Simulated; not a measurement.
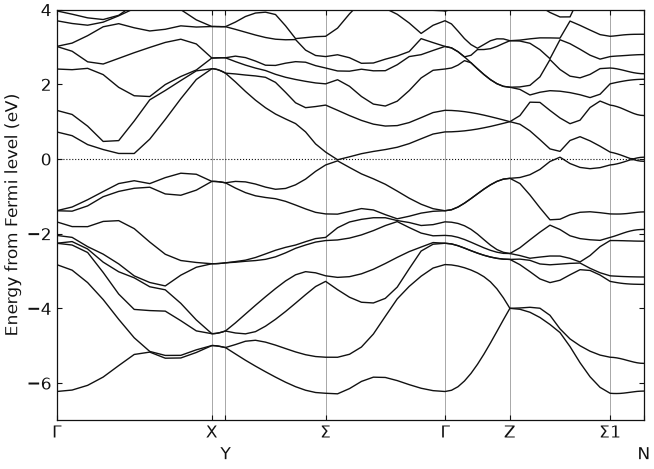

Describe the figure.

Band structure of NbAs, space group I4_1md (No. 109), 4 atoms in the primitive cell (a = 3.452 Å, c = 11.680 Å (tetragonal axes)). Method: PBEsol, PAW data sets made for the crystal, no spin polarisation, no spin-orbit coupling, 11×11×11 k mesh, Fermi-Dirac smearing of 0.05 eV. Energies are counted from the Fermi level. The path runs straight from each named point to the next.

A metal: bands cross the Fermi level along this path. At Γ the nearest levels lie 1.38 eV below and 0.73 eV above the Fermi level.

Spin-orbit coupling is left out, which matters for As. Bands are joined in order of energy, so crossings between the computed points show as kinks or gaps. In reduced coordinates of the cell that was run, X is (−0.5, 0.5, 0), Y is (−0.5, 0.5, −0.044), Σ is (−0.272, 0.272, −0.272), Z is (0.5, 0.5, −0.5), Σ1 is (0.272, 0.728, −0.728) and N is (0, 0.5, −0.5).

Run time: the PBEsol band structure behind this (4 atoms in its input) took 75 s of wall time on 2 threads of Arm Neoverse V2, with a peak memory of 1.9 GiB. The host was shared, so the time is rough. The program was a development build.
